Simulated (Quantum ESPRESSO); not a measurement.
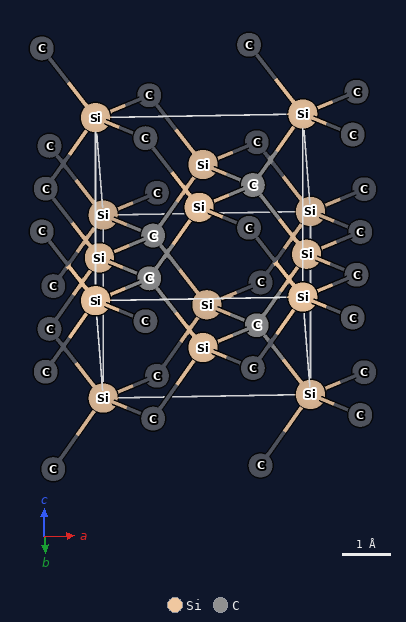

**Figure 1.** The input geometry (ball-and-stick view of the cell 4 times as large as that of the calculation, set on its symmetry axes, seen at an oblique angle; neighbours outside the cell are drawn fainter).

# Electronic-structure run of SiC (part 1 of 2)

The run: band-structure run of SiC (F-43m, 2 atoms in the cell). Method and program: Kohn-Sham DFT of a periodic cell, PBE, PseudoDojo 0.4.1 SR PBE standard, no spin polarisation (Quantum ESPRESSO 7.5).

The structure derives from an entry of the Crystallography Open Database.

**What the program printed**
```
This program is part of the open-source Quantum ESPRESSO suite
     for quantum simulation of materials; please cite
         "P. Giannozzi et al., J. Phys.:Condens. Matter 21 395502 (2009);
         "P. Giannozzi et al., J. Phys.:Condens. Matter 29 465901 (2017);
         "P. Giannozzi et al., J. Chem. Phys. 152 154105 (2020);
          URL
     in publications or presentations arising from this work. More details at

     Message from routine setup:
     using ibrav=0 with symmetry is DISCOURAGED, use correct ibrav instead

     G-vector sticks info
     --------------------
     sticks:   dense  smooth     PW     G-vecs:    dense   smooth      PW
     Sum         769     769    241                14067    14067    2421

     Using Slab Decomposition

     bravais-lattice index     =            0
     lattice parameter (alat)  =       5.8233  a.u.
     unit-cell volume          =     139.6363 (a.u.)^3
     number of atoms/cell      =            2
     number of atomic types    =            2
     number of electrons       =         8.00
     number of Kohn-Sham states=            9
     kinetic-energy cutoff     =      82.0000  Ry
     charge density cutoff     =     328.0000  Ry
     scf convergence threshold =      4.0E-10
     mixing beta               =       0.5000
     number of iterations used =            8  plain     mixing
     Exchange-correlation= PBE
                           (   1   4   3   4   0   0   0)

     celldm(1)=   5.823326  celldm(2)=   0.000000  celldm(3)=   0.000000
     celldm(4)=   0.000000  celldm(5)=   0.000000  celldm(6)=   0.000000

     crystal axes: (cart. coord. in units of alat)
               a(1) = (   0.000000   0.707107   0.707107 )
               a(2) = (   0.707107   0.000000   0.707107 )
               a(3) = (   0.707107   0.707107   0.000000 )

     reciprocal axes: (cart. coord. in units 2 pi/alat)
               b(1) = ( -0.707107  0.707107  0.707107 )
               b(2) = (  0.707107 -0.707107  0.707107 )
               b(3) = (  0.707107  0.707107 -0.707107 )

     PseudoPot. # 1 for Si read from file:
     Si.upf
     Pseudo is Norm-conserving + core correction, Zval =  4.0
     Generated using ONCVPSP code by D. R. Hamann
     Using radial grid of 1510 points,  6 beta functions with:
                l(1) =   0
                l(2) =   0
                l(3) =   1
                l(4) =   1
                l(5) =   2
                l(6) =   2

     PseudoPot. # 2 for C  read from file:
     C.upf
     Pseudo is Norm-conserving + core correction, Zval =  4.0
     Generated using ONCVPSP code by D. R. Hamann
     Using radial grid of 1248 points,  4 beta functions with:
                l(1) =   0
                l(2) =   0
                l(3) =   1
                l(4) =   1

     atomic species   valence    mass     pseudopotential
     Si                4.00    28.08500     Si( 1.00)
     C                 4.00    12.01100     C ( 1.00)

     24 Sym. Ops. (no inversion) found

   Cartesian axes

     site n.     atom                  positions (alat units)
         1        Si     tau(   1) = (   0.0000000   0.0000000   0.0000000  )
         2        C      tau(   2) = (   1.0606602   1.0606602   1.0606602  )

     number of k points=    47  Fermi-Dirac smearing, width (Ry)=  0.0037
                       cart. coord. in units 2pi/alat
        k(    1) = (   0.0000000   0.0000000   0.0000000), wk =   0.0020000
        k(    2) = (   0.0707107   0.0707107  -0.0707107), wk =   0.0160000
        k(    3) = (   0.1414214   0.1414214  -0.1414214), wk =   0.0160000
        k(    4) = (   0.2121320   0.2121320  -0.2121320), wk =   0.0160000
        k(    5) = (   0.2828427   0.2828427  -0.2828427), wk =   0.0160000
        k(    6) = (  -0.3535534  -0.3535534   0.3535534), wk =   0.0080000
        k(    7) = (   0.1414214   0.0000000  -0.0000000), wk =   0.0120000
        k(    8) = (   0.2121320   0.0707107  -0.0707107), wk =   0.0480000
        k(    9) = (   0.2828427   0.1414214  -0.1414214), wk =   0.0480000
        k(   10) = (   0.3535534   0.2121320  -0.2121320), wk =   0.0480000
        k(   11) = (  -0.2828427  -0.4242641   0.4242641), wk =   0.0480000
        k(   12) = (  -0.2121320  -0.3535534   0.3535534), wk =   0.0480000
        k(   13) = (  -0.1414214  -0.2828427   0.2828427), wk =   0.0480000
        k(   14) = (  -0.0707107  -0.2121320   0.2121320), wk =   0.0480000
        k(   15) = (   0.0000000  -0.1414214   0.1414214), wk =   0.0240000
        k(   16) = (   0.2828427   0.0000000  -0.0000000), wk =   0.0120000
        k(   17) = (   0.3535534   0.0707107  -0.0707107), wk =   0.0480000
        k(   18) = (   0.4242641   0.1414214  -0.1414214), wk =   0.0480000
        k(   19) = (  -0.2121320  -0.4949747   0.4949747), wk =   0.0480000
        k(   20) = (  -0.1414214  -0.4242641   0.4242641), wk =   0.0480000
        k(   21) = (  -0.0707107  -0.3535534   0.3535534), wk =   0.0480000
        k(   22) = (   0.0000000  -0.2828427   0.2828427), wk =   0.0240000
        k(   23) = (   0.4242641  -0.0000000   0.0000000), wk =   0.0120000
        k(   24) = (   0.4949747   0.0707107  -0.0707107), wk =   0.0480000
        k(   25) = (  -0.1414214  -0.5656854   0.5656854), wk =   0.0480000
        k(   26) = (  -0.0707107  -0.4949747   0.4949747), wk =   0.0480000
        k(   27) = (  -0.0000000  -0.4242641   0.4242641), wk =   0.0240000
        k(   28) = (   0.5656854   0.0000000  -0.0000000), wk =   0.0120000
        k(   29) = (  -0.0707107  -0.6363961   0.6363961), wk =   0.0480000
        k(   30) = (  -0.0000000  -0.5656854   0.5656854), wk =   0.0240000
        k(   31) = (  -0.7071068   0.0000000   0.0000000), wk =   0.0060000
        k(   32) = (   0.2828427   0.1414214   0.0000000), wk =   0.0480000
        k(   33) = (   0.3535534   0.2121320  -0.0707107), wk =   0.0960000
        k(   34) = (  -0.2828427  -0.4242641   0.5656854), wk =   0.0960000
        k(   35) = (  -0.2121320  -0.3535534   0.4949747), wk =   0.0480000
        k(   36) = (   0.4242641   0.1414214  -0.0000000), wk =   0.0480000
        k(   37) = (  -0.2121320  -0.4949747   0.6363961), wk =   0.0960000
        k(   38) = (  -0.1414214  -0.4242641   0.5656854), wk =   0.0960000
        k(   39) = (  -0.0707107  -0.3535534   0.4949747), wk =   0.0960000
        k(   40) = (   0.0000000  -0.2828427   0.4242641), wk =   0.0480000
        k(   41) = (  -0.1414214  -0.5656854   0.7071068), wk =   0.0480000
        k(   42) = (  -0.0707107  -0.4949747   0.6363961), wk =   0.0960000
        k(   43) = (  -0.0000000  -0.4242641   0.5656854), wk =   0.0480000
        k(   44) = (  -0.7071068   0.1414214   0.0000000), wk =   0.0240000
        k(   45) = (  -0.1414214  -0.4242641   0.7071068), wk =   0.0480000
        k(   46) = (  -0.0707107  -0.3535534   0.6363961), wk =   0.0480000
        k(   47) = (  -0.7071068   0.2828427   0.0000000), wk =   0.0240000

     Dense  grid:    14067 G-vectors     FFT dimensions: (  36,  36,  36)

     Initial potential from superposition of free atoms

     starting charge       7.9993, renormalised to       8.0000
     Starting wfcs are    8 randomized atomic wfcs +    1 random wfcs

     Self-consistent Calculation

     iteration #  1     ecut=    82.00 Ry     beta= 0.50
     Davidson diagonalization with overlap
     ethr =  1.00E-02,  avg # of iterations =  5.6

     total energy              =     -20.43246766 Ry
     estimated scf accuracy    <       0.43910998 Ry

     iteration #  2     ecut=    82.00 Ry     beta= 0.50
     Davidson diagonalization with overlap
     ethr =  5.49E-03,  avg # of iterations =  1.6

     total energy              =     -20.53657081 Ry
     estimated scf accuracy    <       0.02289767 Ry

     iteration #  3     ecut=    82.00 Ry     beta= 0.50
     Davidson diagonalization with overlap
     ethr =  2.86E-04,  avg # of iterations =  2.6

     total energy              =     -20.53985958 Ry
     estimated scf accuracy    <       0.00317984 Ry

     iteration #  4     ecut=    82.00 Ry     beta= 0.50
     Davidson diagonalization with overlap
     ethr =  3.97E-05,  avg # of iterations =  1.8

     total energy              =     -20.54000610 Ry
     estimated scf accuracy    <       0.00027843 Ry

     iteration #  5     ecut=    82.00 Ry     beta= 0.50
     Davidson diagonalization with overlap
     c_bands:  1 eigenvalues not converged
     ethr =  3.48E-06,  avg # of iterations =  3.9

     total energy              =     -20.54007612 Ry
     estimated scf accuracy    <       0.00000836 Ry

     iteration #  6     ecut=    82.00 Ry     beta= 0.50
     Davidson diagonalization with overlap
     ethr =  1.05E-07,  avg # of iterations =  1.9

     total energy              =     -20.54007851 Ry
     estimated scf accuracy    <       0.00000040 Ry

     iteration #  7     ecut=    82.00 Ry     beta= 0.50
     Davidson diagonalization with overlap
     ethr =  5.06E-09,  avg # of iterations =  1.9

     total energy              =     -20.54007853 Ry
     estimated scf accuracy    <       0.00000007 Ry

     iteration #  8     ecut=    82.00 Ry     beta= 0.50
     Davidson diagonalization with overlap
     ethr =  9.06E-10,  avg # of iterations =  2.0

     total energy              =     -20.54007855 Ry
     estimated scf accuracy    <          1.3E-09 Ry

     iteration #  9     ecut=    82.00 Ry     beta= 0.50
     Davidson diagonalization with overlap
     ethr =  1.58E-11,  avg # of iterations =  2.6

     End of self-consistent calculation

          k = 0.0000 0.0000 0.0000 (  1807 PWs)   bands (ev):

    -5.9139   9.4945   9.4945   9.4945  15.7192  16.8071  16.8071  16.8071
    24.0244

          k = 0.0707 0.0707-0.0707 (  1771 PWs)   bands (ev):

    -5.7186   8.4848   9.3606   9.3606  15.9846  17.0494  17.0494  17.0769
    23.0802

          k = 0.1414 0.1414-0.1414 (  1760 PWs)   bands (ev):

    -5.1415   6.3635   9.0532   9.0532  15.6980  17.4075  17.4075  18.2733
    22.4177

          k = 0.2121 0.2121-0.2121 (  1757 PWs)   bands (ev):

    -4.2180   4.0497   8.7364   8.7364  15.2885  17.2722  17.2722  19.2464
    23.2321

          k = 0.2828 0.2828-0.2828 (  1754 PWs)   bands (ev):

    -3.0756   1.9950   8.5170   8.5170  15.0174  16.8975  16.8975  19.5400
    25.2168

          k =-0.3536-0.3536 0.3536 (  1772 PWs)   bands (ev):

    -2.3480   0.9528   8.4401   8.4401  14.9262  16.7305  16.7305  19.5486
    25.6853

          k = 0.1414 0.0000-0.0000 (  1780 PWs)   bands (ev):

    -5.6535   8.7384   9.0211   9.0211  15.9784  16.5207  17.5119  17.5119
    21.6603

          k = 0.2121 0.0707-0.0707 (  1761 PWs)   bands (ev):

    -5.2033   7.0838   8.5908   8.8704  15.6327  16.8932  18.1251  18.1345
    20.9363

          k = 0.2828 0.1414-0.1414 (  1761 PWs)   bands (ev):

    -4.3924   4.8798   8.2513   8.4994  15.3425  17.1111  18.2351  18.4829
    21.8014

          k = 0.3536 0.2121-0.2121 (  1758 PWs)   bands (ev):

    -3.3026   2.7466   8.0536   8.0960  15.1003  16.7307  17.8013  19.5545
    22.9848

          k =-0.2828-0.4243 0.4243 (  1745 PWs)   bands (ev):

    -2.3046   1.2461   7.6928   8.1503  15.0815  16.4725  17.3622  20.2118
    24.4300

          k =-0.2121-0.3536 0.3536 (  1748 PWs)   bands (ev):

    -2.5701   1.6151   7.5066   8.3939  15.3132  16.5234  17.1883  20.1998
    24.6124

          k =-0.1414-0.2828 0.2828 (  1756 PWs)   bands (ev):

    -3.6877   3.4276   7.5468   8.7667  15.6862  16.9231  17.2898  19.5505
    22.4439

          k =-0.0707-0.2121 0.2121 (  1758 PWs)   bands (ev):

    -4.7009   5.6099   7.8452   9.1616  16.1157  17.2638  17.3702  18.5920
    21.2702

          k = 0.0000-0.1414 0.1414 (  1761 PWs)   bands (ev):

    -5.3959   7.5413   8.4966   9.4133  16.3986  16.7470  17.1119  18.0870
    21.6479

          k = 0.2828 0.0000-0.0000 (  1748 PWs)   bands (ev):

    -4.8830   7.1016   8.0468   8.0468  14.4657  16.5773  19.1360  19.1360
    20.3613

          k = 0.3536 0.0707-0.0707 (  1753 PWs)   bands (ev):

    -4.1973   5.5655   7.5925   7.6306  13.9646  16.3208  19.1926  19.7150
    21.6772

          k = 0.4243 0.1414-0.1414 (  1746 PWs)   bands (ev):

    -3.2039   3.6528   6.8897   7.4429  13.8154  17.0790  19.0331  19.5051
    22.9538

          k =-0.2121-0.4950 0.4950 (  1756 PWs)   bands (ev):

    -2.1268   2.0054   6.2120   7.5151  13.8862  17.7327  18.9773  19.8137
    23.3502

          k =-0.1414-0.4243 0.4243 (  1740 PWs)   bands (ev):

    -1.8908   1.6980   5.7672   7.8306  14.3119  17.7596  18.5365  20.6840
    23.7370

          k =-0.0707-0.3536 0.3536 (  1754 PWs)   bands (ev):

    -2.8494   3.0763   5.6821   8.3220  15.0903  17.7503  18.2506  19.7828
    22.2529

          k = 0.0000-0.2828 0.2828 (  1744 PWs)   bands (ev):

    -3.9082   4.6895   6.2742   8.8457  16.0586  17.5027  17.8707  18.6583
    21.0546

          k = 0.4243-0.0000 0.0000 (  1736 PWs)   bands (ev):

    -3.6425   5.1322   7.1281   7.1281  12.6668  15.1202  21.0221  21.0221
    21.9019

          k = 0.4950 0.0707-0.0707 (  1739 PWs)   bands (ev):

    -2.7739   3.9091   6.3389   6.8652  12.3694  15.1313  21.1080  21.4188
    23.2479

          k =-0.1414-0.5657 0.5657 (  1746 PWs)   bands (ev):

    -1.7526   2.6804   5.1423   6.8851  12.6158  16.4433  20.9023  21.0328
    23.5997

          k =-0.0707-0.4950 0.4950 (  1742 PWs)   bands (ev):

    -1.2116   2.1456   4.2612   7.1831  13.1255  18.2056  20.3793  20.9179
    22.7275

          k =-0.0000-0.4243 0.4243 (  1758 PWs)   bands (ev):

    -1.8481   2.7498   4.2346   7.7064  13.9683  18.8724  19.4885  20.3194
    23.2550

          k = 0.5657 0.0000-0.0000 (  1736 PWs)   bands (ev):

    -2.0562   3.0418   6.5159   6.5159  11.3264  14.1460  22.7152  22.7152
    23.5639

          k =-0.0707-0.6364 0.6364 (  1742 PWs)   bands (ev):

    -1.2254   2.1887   5.6616   6.4545  11.4990  14.5330  22.8055  22.8116
    23.9229

          k =-0.0000-0.5657 0.5657 (  1748 PWs)   bands (ev):
```

Cost: the PBE band structure behind this (2 atoms in its input) needed 40 s (wall time) on one thread of Intel Xeon at 2.7 GHz. The host was shared, so the time is rough.
